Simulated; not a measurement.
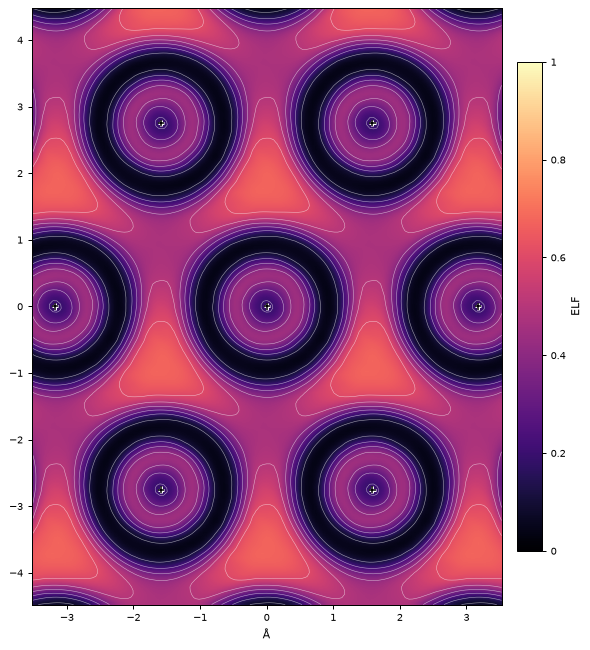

The ELF on a plane through atoms (crosses mark nuclei in the plane).

Theory: Kohn-Sham DFT of a periodic cell, PBEsol, built-in PAW.

Candidates:
A. YbAl$_{3}$, a = 4.18 Å, b = 4.18 Å, c = 4.18 Å, α = 90.00°, β = 90.00°, γ = 90.00°. Space group Pm-3m; a structure from a database of computed crystals, not necessarily the ambient phase; no Hubbard U on the f states and no spin–orbit coupling; the program warned that a starting moment wasn't kept; spin-polarised, but the moments vanished.
B. Mg, a = 3.18 Å, b = 3.18 Å, c = 10.32 Å, α = 90.00°, β = 90.00°, γ = 120.00°. Space group P6₃/mmc; a structure from a database of computed crystals, not necessarily the ambient phase.

Which system is this?

Answer. Candidate B: Mg on the (001) plane of the conventional cell, which holds Mg. Mg–Mg (3.18 Å): the ELF reaches about 0.55 near the midpoint.

Time and hardware: of two timed runs behind this (inputs of 4 atoms), the shorter needed 2.4 s of wall time and the longer 4.2 s, on 2 threads of AMD EPYC 9R45 (Zen 5) or Intel Xeon 6975P-C (Granite Rapids). The hosts were shared with other jobs. The program was a development build.
